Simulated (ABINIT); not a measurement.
Bethe–Salpeter calculation, with input and output: CSO (part 2 of 2)

Continued. System: CSO (3 atoms in the cell). Method: Kohn-Sham DFT of a periodic cell, LDA, PseudoDojo NC SR LDA v0.4.1 standard, BSE, no spin polarisation (ABINIT 10.8.3); cutoff 952.4 eV, 4×4×4 k-mesh, fixed occupations. The structure derives from a Materials Project entry.

Geometry of the input (Å; fractional positions):
```
2.6007  -3.6279  0.0000
2.6007  3.6279  0.0000
-0.9310  0.0000  4.1416
S  0.3117  0.3117  0.9985
O  0.7837  0.7837  0.4364
C  0.5804  0.5804  0.2483
```

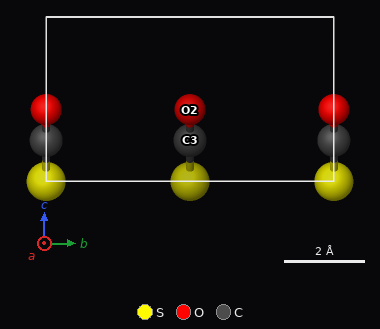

Figure 1. The structure as given in the input (ball-and-stick view of the cell 2 times as large as that of the calculation, set on its symmetry axes, along the a axis; atoms are numbered from 1 in the order of the input). An atom can appear more than once, as a periodic image.

## Output, continued
```
 ------------------------------------------------
 Atom  Sphere_radius  Integrated_density
    1        2.00000          4.02877919
    2        2.00000          6.49915283
    3        2.00000          5.06019965
================================================================================

 ----iterations are completed or convergence reached----

 Mean square residual over all n,k,spin=   33.049E-19; max=  63.761E-19
 reduced coordinates (array xred) for    3 atoms
       0.311682000000      0.311682000000      0.998505000000
       0.783742000000      0.783742000000      0.436429000000
       0.580387000000      0.580387000000      0.248345000000
 rms dE/dt=  7.7993E-02; max dE/dt=  1.0357E-01; dE/dt below (all hartree)
    1      -0.012668495316     -0.012668495316     -0.013297860222
    2       0.100164007795      0.100164007795      0.103565756675
    3      -0.087492029812     -0.087492029812     -0.090265170278

 cartesian coordinates (angstrom) at end:
    1      0.69159455867400     0.00000000000000     4.13543127361500
    2      3.67026968383400     0.00000000000000     1.80752438426700
    3      2.78763680263400    -0.00000000000000     1.02855136393500

 cartesian forces (hartree/bohr) at end:
    1      0.00257794135507    -0.00000000000000     0.00227868231299
    2     -0.02038050134109     0.00000000000000    -0.01781383778584
    3      0.01780255998603     0.00000000000000     0.01553515547285
 frms,max,avg= 1.2031477E-02 2.0380501E-02  -2.362E-07  0.000E+00 -1.692E-07 h/b

 cartesian forces (eV/Angstrom) at end:
    1      0.13256307440021    -0.00000000000000     0.11717455573496
    2     -1.04800751587376     0.00000000000000    -0.91602436925688
    3      0.91544444147355     0.00000000000000     0.79884981352192
 frms,max,avg= 6.1868344E-01 1.0480075E+00  -1.215E-05  0.000E+00 -8.701E-06 e/A
 length scales=  1.889726125908  1.889726125908  1.889726125908 bohr
              =  1.000000000000  1.000000000000  1.000000000000 angstroms
 Fermi (or HOMO) energy (hartree) =  -0.11400   Average Vxc (hartree)=  -0.26345
 Eigenvalues (hartree) for nkpt=  24  k points:
 kpt#   1, nband=  8, wtk=  0.01563, kpt=  0.0000  0.0000  0.0000 (reduced coord)
  -0.88018   -0.60162   -0.34869   -0.26866   -0.26624   -0.26005   -0.12065   -0.11631
 prteigrs : prtvol=0 or 1, do not print more k-points.

--- !EnergyTerms
iteration_state     : {dtset: 1, }
comment             : Components of total free energy in Hartree
kinetic             :  1.87528171872670E+01
hartree             :  1.32995705323353E+01
xc                  : -9.22259191669901E+00
Ewald energy        : -1.56141356441458E+01
psp_core            :  5.84696531299131E-01
local_psp           : -4.00015394733910E+01
non_local_psp       : -1.34814020384300E+00
total_energy        : -3.35493229871774E+01
total_energy_eV     : -9.12923586095253E+02
band_energy         : -5.77181220477577E+00
...

 Cartesian components of stress tensor (hartree/bohr^3)
  sigma(1 1)=  1.21062632E-04  sigma(3 2)=  0.00000000E+00
  sigma(2 2)=  4.50458455E-05  sigma(3 1)=  7.01326561E-05
  sigma(3 3)=  1.09110227E-04  sigma(2 1)=  0.00000000E+00

-Cartesian components of stress tensor (GPa)         [Pressure= -2.6991E+00 GPa]
- sigma(1 1)=  3.56178559E+00  sigma(3 2)=  0.00000000E+00
- sigma(2 2)=  1.32529453E+00  sigma(3 1)=  2.06337398E+00
- sigma(3 3)=  3.21013370E+00  sigma(2 1)=  0.00000000E+00

================================================================================
== DATASET  2 ==================================================================

--- !DatasetInfo
iteration_state: {dtset: 2, }
dimensions: {natom: 3, nkpt: 64, mband: 17, nsppol: 1, nspinor: 1, nspden: 1, mpw: 5236, }
cutoff_energies: {ecut:  35.0, pawecutdg:  -1.0, }
electrons: {nelect:   1.60000000E+01, charge:   0.00000000E+00, occopt:   1.00000000E+00, tsmear:   1.00000000E-02, }
meta: {optdriver: 0, ionmov: 0, optcell: 0, iscf: -2, paral_kgb: 0, }
...

 mkfilename : getden/=0, take file _DEN from output of DATASET   1.

 Exchange-correlation functional for the present dataset will be:
  LDA: Perdew-Wang 92 LSD fit to Ceperley-Alder data - ixc=7
  J.P.Perdew and Y.Wang, PRB 45, 13244 (1992)

 Real(R)+Recip(G) space primitive vectors, cartesian coordinates (Bohr,Bohr^-1):
 R(1)=  4.9146410 -6.8556637  0.0000000  G(1)=  0.1017368 -0.0729324  0.0228693
 R(2)=  4.9146410  6.8556637  0.0000000  G(2)=  0.1017368  0.0729324  0.0228693
 R(3)= -1.7593161  0.0000000  7.8265332  G(3)=  0.0000000  0.0000000  0.1277705
 Unit cell volume ucvol=  5.2740073E+02 bohr^3
 Angles (23,13,12)=  9.73413263E+01  9.73413263E+01  1.08728558E+02 degrees

 getcut: wavevector=  0.0000  0.0000  0.0000  ngfft=  48  48  45
         ecut(hartree)=     35.000   => boxcut(ratio)=   2.05960
--------------------------------------------------------------------------------

================================================================================
 Non-SCF case, kpt    1 (  0.02750  0.05250  0.07750), residuals and eigenvalues=
  3.04E-13  3.69E-13  2.54E-13  6.81E-13  5.39E-13  4.98E-13  4.19E-13  6.19E-13
  5.24E-13  7.75E-13  8.25E-13  2.83E-13  8.21E-13  8.98E-13  5.87E-11  4.33E-09
  2.13E-04
 -8.8014E-01 -6.0172E-01 -3.4569E-01 -2.6878E-01 -2.6729E-01 -2.6422E-01
 -1.2138E-01 -1.1706E-01  6.7511E-02  6.8071E-02  8.6844E-02  1.9502E-01
  2.8872E-01  2.9857E-01  3.4048E-01  3.6760E-01  4.1781E-01
 prteigrs : prtvol=0 or 1, do not print more k-points.

--- !ResultsGS
iteration_state: {dtset: 2, }
comment   : Summary of ground state results
lattice_vectors:
- [  4.9146410,  -6.8556637,   0.0000000, ]
- [  4.9146410,   6.8556637,   0.0000000, ]
- [ -1.7593161,   0.0000000,   7.8265332, ]
lattice_lengths: [   8.43527,    8.43527,    8.02183, ]
lattice_angles: [ 97.341,  97.341, 108.729, ] # degrees, (23, 13, 12)
lattice_volume:   5.2740073E+02
convergence: {deltae:  0.000E+00, res2:  0.000E+00, residm:  9.990E-13, diffor:  0.000E+00, }
etotal    :  -3.35493230E+01
entropy   :   0.00000000E+00
fermie    :  -1.13997069E-01
cartesian_stress_tensor: null
pressure_GPa: null
xred      :
- [  3.1168E-01,   3.1168E-01,   9.9851E-01,  S]
- [  7.8374E-01,   7.8374E-01,   4.3643E-01,  O]
- [  5.8039E-01,   5.8039E-01,   2.4835E-01,  C]
cartesian_forces: null
force_length_stats: {min: null, max: null, mean: null, }
...

 Integrated electronic density in atomic spheres:
 ------------------------------------------------
 Atom  Sphere_radius  Integrated_density
    1        2.00000          4.02877919
    2        2.00000          6.49915283
    3        2.00000          5.06019965
================================================================================

 ----iterations are completed or convergence reached----

 Mean square residual over all n,k,spin=   55.944E-14; max=  99.897E-14
 reduced coordinates (array xred) for    3 atoms
       0.311682000000      0.311682000000      0.998505000000
       0.783742000000      0.783742000000      0.436429000000
       0.580387000000      0.580387000000      0.248345000000

 cartesian coordinates (angstrom) at end:
    1      0.69159455867400     0.00000000000000     4.13543127361500
    2      3.67026968383400     0.00000000000000     1.80752438426700
    3      2.78763680263400    -0.00000000000000     1.02855136393500
 length scales=  1.889726125908  1.889726125908  1.889726125908 bohr
              =  1.000000000000  1.000000000000  1.000000000000 angstroms
 Eigenvalues (hartree) for nkpt=  64  k points:
 kpt#   1, nband= 17, wtk=  0.01563, kpt=  0.0275  0.0525  0.0775 (reduced coord)
  -0.88014   -0.60172   -0.34569   -0.26878   -0.26729   -0.26422   -0.12138   -0.11706
   0.06751    0.06807    0.08684    0.19502    0.28872    0.29857    0.34048    0.36760
   0.41781
 prteigrs : prtvol=0 or 1, do not print more k-points.

================================================================================
== DATASET  3 ==================================================================

--- !DatasetInfo
iteration_state: {dtset: 3, }
dimensions: {natom: 3, nkpt: 64, mband: 11, nsppol: 1, nspinor: 1, nspden: 1, mpw: 3169, }
cutoff_energies: {ecut:  25.0, pawecutdg:  -1.0, }
electrons: {nelect:   1.60000000E+01, charge:   0.00000000E+00, occopt:   1.00000000E+00, tsmear:   1.00000000E-02, }
meta: {optdriver: 99, bs_calctype: 1, bs_algorithm: 2, }
...

 mkfilename : getwfk/=0, take file _WFK from output of DATASET   2.

 mkfilename : getden/=0, take file _DEN from output of DATASET   1.

 Exchange-correlation functional for the present dataset will be:
  LDA: Perdew-Wang 92 LSD fit to Ceperley-Alder data - ixc=7
  J.P.Perdew and Y.Wang, PRB 45, 13244 (1992)

 Exciton: Calculation of dielectric properties by solving the Bethe-Salpeter equation
 in frequency domain and reciprocal space on a transitions basis set.
 Based on a program developed by L. Reining, V. Olevano, F. Sottile,
 S. Albrecht, and G. Onida. Incorporated in ABINIT by M. Giantomassi.

 Real(R)+Recip(G) space primitive vectors, cartesian coordinates (Bohr,Bohr^-1):
 R(1)=  4.9146410 -6.8556637  0.0000000  G(1)=  0.1017368 -0.0729324  0.0228693
 R(2)=  4.9146410  6.8556637  0.0000000  G(2)=  0.1017368  0.0729324  0.0228693
 R(3)= -1.7593161  0.0000000  7.8265332  G(3)=  0.0000000  0.0000000  0.1277705
 Unit cell volume ucvol=  5.2740073E+02 bohr^3
 Angles (23,13,12)=  9.73413263E+01  9.73413263E+01  1.08728558E+02 degrees

--- Pseudopotential description ------------------------------------------------
- pspini: atom type   1  psp file is ./S.upf
  16.00000   6.00000  180309                  znucl, zion, pspdat
12 -1012 2 -1 1132                            pspcod,pspxc,lmax,lloc,mmax
     nproj     2     2     2

- pspini: atom type   2  psp file is ./O.upf
   8.00000   6.00000  201201                  znucl, zion, pspdat
12 -1012 2 -1 926                             pspcod,pspxc,lmax,lloc,mmax
     nproj     2     2     1

- pspini: atom type   3  psp file is ./C.upf
   6.00000   4.00000  180309                  znucl, zion, pspdat
12 -1012 1 -1 1234                            pspcod,pspxc,lmax,lloc,mmax
     nproj     2     2     0

--------------------------------------------------------------------------------

 ==== K-mesh for the wavefunctions ====
 Number of points in the irreducible wedge :    64
 Reduced coordinates and weights :

     1)     2.75000000E-02  5.25000000E-02  7.75000000E-02       0.01563
     2)     2.77500000E-01  5.25000000E-02  7.75000000E-02       0.01563
     3)    -4.72500000E-01  5.25000000E-02  7.75000000E-02       0.01563
     4)    -2.22500000E-01  5.25000000E-02  7.75000000E-02       0.01563
   [... 60 further points ...]

 Together with  2 symmetry operations and time-reversal symmetry
 yields    64 points in the full Brillouin Zone.

 ==== Q-mesh for the screening function ====
 Number of points in the irreducible wedge :    24
 Reduced coordinates and weights :

     1)     0.00000000E+00  0.00000000E+00  0.00000000E+00       0.01563
     2)     2.50000000E-01  0.00000000E+00  0.00000000E+00       0.06250
     3)     5.00000000E-01  0.00000000E+00  0.00000000E+00       0.03125
     4)     2.50000000E-01  2.50000000E-01  0.00000000E+00       0.03125
   [... 20 further points ...]

 Together with  2 symmetry operations and time-reversal symmetry
 yields    64 points in the full Brillouin Zone.

 vcoul_init : cutoff-mode = AUXILIARY_FUNCTION
 q-points for optical limit:   1
     1)      0.000010    0.000020    0.000030
 setmesh: FFT mesh size selected  =    24x   24x   24
          total number of points  =        13824

 ==== Fundamental parameters for the solution of the Bethe-Salpeter equation: ====
 Algorithm: Haydock technique.
 Dimension of the v, W matrices,  npweps  = 133
 Cutoff for the wavefunctions,    npwwfn  = 3119
 Number of k-points in the IBZ,   nkibz   = 64
 Highest empty band included,     nband   = 11
 === Spin UP ===
 Number of resonant transitions          1152
 Lowest occupied state                   3
 Highest occupied state                  8
 Lowest unoccupied state                 9
 Highest unoccupied state                11
 Minimum frequency [eV]           Emin    =   0.00
 Maximum frequency [eV]           Emax    =  14.00
 Frequency step [eV]              dE      =   0.05
 Lorentzian broadening [eV]       eta     =   0.10
 RPA L0 with KS energies and KS wavefunctions
 Scissors operator energy [eV] =          0.50
 Local fields effects (v term) included
 Excitonic effects (W term) included
 Full W_GG' included
 W is approximated with the model dielectric function
 Resonant-only calculation (Hermitian case)

 Calculating epsilon_Macro(q-->0,w), along the following directions:
 q = (  1.250728  0.000000  0.000000) [r.l.u.]
 q = (  0.000000  1.250728  0.000000) [r.l.u.]
 q = (  0.000000  0.000000  1.245631) [r.l.u.]
 q = (  0.782189  0.782189 -0.280004) [r.l.u.]
 q = ( -1.091113  1.091113 -0.000000) [r.l.u.]
 q = (  0.000000  0.000000  1.245631) [r.l.u.]
 Number of electrons calculated from density =   15.9988; Expected =   16.0000
 average of density, n =  0.030335
 r_s =    1.9891
 omega_plasma =   16.8007 [eV]

 Writing KS-RPA macroscopic dielectric function without local fields to file: runo_DS3_RPA_NLF_MDF
 Writing GW-RPA macroscopic dielectric function without local fields to file: runo_DS3_GW_NLF_MDF
 >>> Haydock algorithm converged twice within haydock_tol=   2.00E-02 after 104 iterations.
 >>> Haydock algorithm converged twice within haydock_tol=   2.00E-02 after 105 iterations.
 >>> Haydock algorithm converged twice within haydock_tol=   2.00E-02 after less than 100 iterations.
 >>> Haydock algorithm converged twice within haydock_tol=   2.00E-02 after 103 iterations.
 >>> Haydock algorithm converged twice within haydock_tol=   2.00E-02 after less than 100 iterations.
 >>> Haydock algorithm converged twice within haydock_tol=   2.00E-02 after less than 100 iterations.
 Writing EXC Macroscopic dielectric function to file: runo_DS3_EXC_MDF

 Macroscopic dielectric function:
 omega [eV] <KS_RPA_nlf>  <GW_RPA_nlf>  <BSE>
   0.0000   2.7068   0.0000   2.5734   0.0000   2.3758   0.0000
   0.0500   2.7070   0.0005   2.5735   0.0004   2.3758   0.0003
   0.1000   2.7074   0.0010   2.5738   0.0008   2.3761   0.0006
   0.1500   2.7080   0.0016   2.5743   0.0012   2.3764   0.0009
   0.2000   2.7089   0.0021   2.5750   0.0016   2.3769   0.0012
   0.2500   2.7101   0.0026   2.5759   0.0020   2.3776   0.0015
   0.3000   2.7115   0.0031   2.5770   0.0024   2.3784   0.0018
   0.3500   2.7132   0.0037   2.5783   0.0028   2.3794   0.0021
   0.4000   2.7152   0.0042   2.5798   0.0032   2.3805   0.0024
   0.4500   2.7174   0.0047   2.5815   0.0036   2.3818   0.0027

== END DATASET(S) ==============================================================
================================================================================

 -outvars: echo values of variables after computation  --------
            acell      1.8897261259E+00  1.8897261259E+00  1.8897261259E+00 Bohr
           etotal1    -3.3549322987E+01
           etotal3     0.0000000000E+00
            fcart1     2.5779413551E-03 -2.5296424901E-19  2.2786823130E-03
                      -2.0380501341E-02  1.1855966181E-19 -1.7813837786E-02
                       1.7802559986E-02  1.3440458720E-19  1.5535155473E-02
            fcart3     0.0000000000E+00  0.0000000000E+00  0.0000000000E+00
                       0.0000000000E+00  0.0000000000E+00  0.0000000000E+00
                       0.0000000000E+00  0.0000000000E+00  0.0000000000E+00
            rprim      2.6007160000E+00 -3.6278610000E+00  0.0000000000E+00
                       2.6007160000E+00  3.6278610000E+00  0.0000000000E+00
                      -9.3099000000E-01  0.0000000000E+00  4.1416230000E+00
           strten1     1.2106263150E-04  4.5045845456E-05  1.0911022675E-04
                       0.0000000000E+00  7.0132656133E-05  0.0000000000E+00
           strten3     0.0000000000E+00  0.0000000000E+00  0.0000000000E+00
                       0.0000000000E+00  0.0000000000E+00  0.0000000000E+00
           xangst      6.9159455867E-01  2.7210752115E-17  4.1354312736E+00
                       3.6702696838E+00  8.3593524475E-18  1.8075243843E+00
                       2.7876368026E+00 -4.1719622611E-16  1.0285513639E+00
             xred      3.1168200000E-01  3.1168200000E-01  9.9850500000E-01
                       7.8374200000E-01  7.8374200000E-01  4.3642900000E-01
                       5.8038700000E-01  5.8038700000E-01  2.4834500000E-01
 Calculation completed.
```

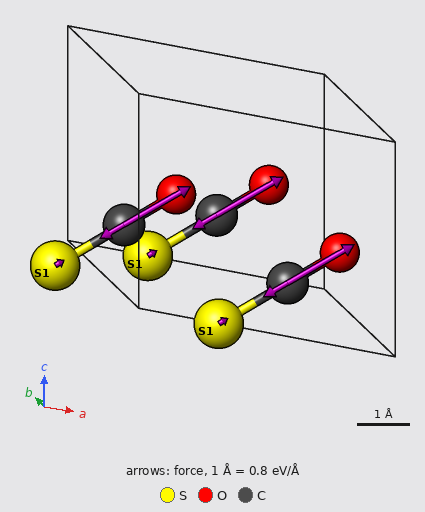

Figure 2. Forces on the atoms as pink arrows (ball-and-stick view of the cell 2 times as large as that of the calculation, set on its symmetry axes, seen slightly off an axis; atoms are numbered from 1 in the order of the input). The largest act on O2 (1.39 eV/Å); C3 (1.21 eV/Å). The geometry is not a stationary point of this energy.

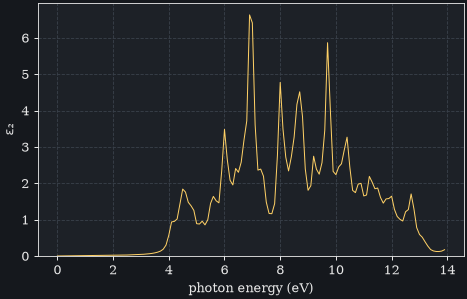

Figure 3. Imaginary part of the dielectric function (first component that the program prints). The highest peak, 6.6, lies at 6.90 eV.

Cost: the ABINIT run behind this (3 atoms in its input) took 4.6 min (wall time) on one thread of Arm Neoverse V2. The command was `abinit run.abi > log 2>&1`. The host was shared with other jobs.
